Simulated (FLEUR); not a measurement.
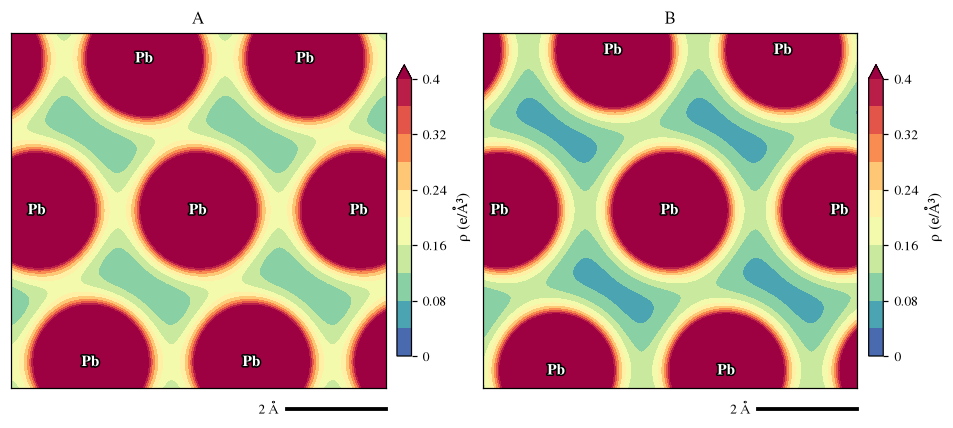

Pb. The total electron density of two cells that differ in size, on the (010) plane of each (indices in the axes of the calculation cell), at one length scale and on one colour scale; one has 26.4 and the other 31.0 Å³ an atom.

Method: FLEUR, Kohn-Sham DFT of a periodic cell, PBEsol, all-electron.

The larger cell:

```
Pb
1.0
    -1.97966    1.97966    1.97966
     1.97966   -1.97966    1.97966
     1.97966    1.97966   -1.97966
Pb
1
Direct
  0.00000 0.00000 0.00000
```

The smaller cell: a = 3.248 Å, b = 3.248 Å, c = 3.248 Å, α = 109.47°, β = 109.47°, γ = 109.47°.

### Which panel shows the smaller cell, and what does the compression change?

Panel A is the smaller cell, by 15 % in volume. From the larger cell to the smaller, the shortest Pb–Pb contact goes from 3.43 to 3.25 Å, and the density at its midpoint from 0.13 to 0.18 e/Å³.

Of two timed runs behind this (PBEsol single point), the shorter took 13 s of wall time and the longer 15 s, on one thread of Arm Neoverse V2. Launch command: `inpgen -f crystal.txt -profile fastHighL; fleur_MPI`. The hosts were shared with other jobs.
